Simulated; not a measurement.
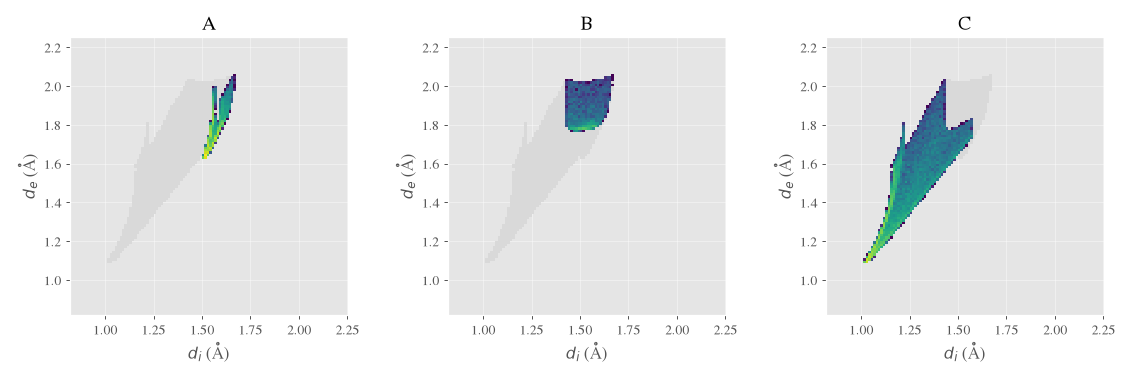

Fingerprint plots of the Hirshfeld surface computed for one CN₂ unit (covalently bonded non-metal atoms) in NiCN2 (P6_3/mmc, No. 194), each panel colouring one kind of contact over the whole plot in grey. The kinds are C···C, N···N, N···Ni, in shuffled order.

The surface is where the fragment's share of the procrystal density (the sum of the densities of spherically averaged neutral Hartree-Fock atoms) equals one half. d_i and d_e are the distances from the surface to the nearest nucleus inside and outside.

Source of the atomic positions: the end point of a relaxation with DFT PBE, scalar-relativistic, plane waves, PAW.

```
Ni C N
1.0
     3.14036    0.00000    0.00000
    -1.57018    2.71963    0.00000
     0.00000    0.00000    9.28770
Ni C N
2 2 4
Cartesian
  0.0000 0.0000 4.6438
  0.0000 0.0000 0.0000
  1.5702 0.9065 2.3219
  0.0000 1.8131 6.9658
  1.5702 0.9065 3.5590
  0.0000 1.8131 8.2028
  1.5702 0.9065 1.0849
  0.0000 1.8131 5.7287
```

### Which panel shows which contact, and what share of the surface does each take?

A: C···C, 27 % of the area, smallest d_i + d_e about 3.1 Å. B: N···N, 10 % of the area, smallest d_i + d_e about 3.2 Å. C: N···Ni, 61 % of the area, smallest d_i + d_e about 2.1 Å.

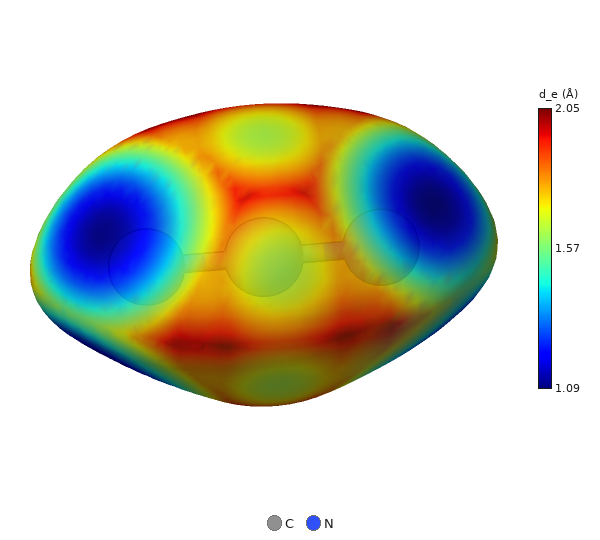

Hirshfeld surface computed for one CN₂ unit (covalently bonded non-metal atoms) in NiCN₂ (P6_3/mmc), coloured by d_e.

Cost: the PBE cell relaxation behind this (8 atoms in its input) took 3.1 min (wall time) on 2 threads of Arm Neoverse V1. Launch command: `dft run input.yaml --threads 2 --pin off --max-ram 5120MiB --backend cpu --events-out ev --progress --plain --runs-dir out`. The host was shared, so the time is rough. The program was a development build.
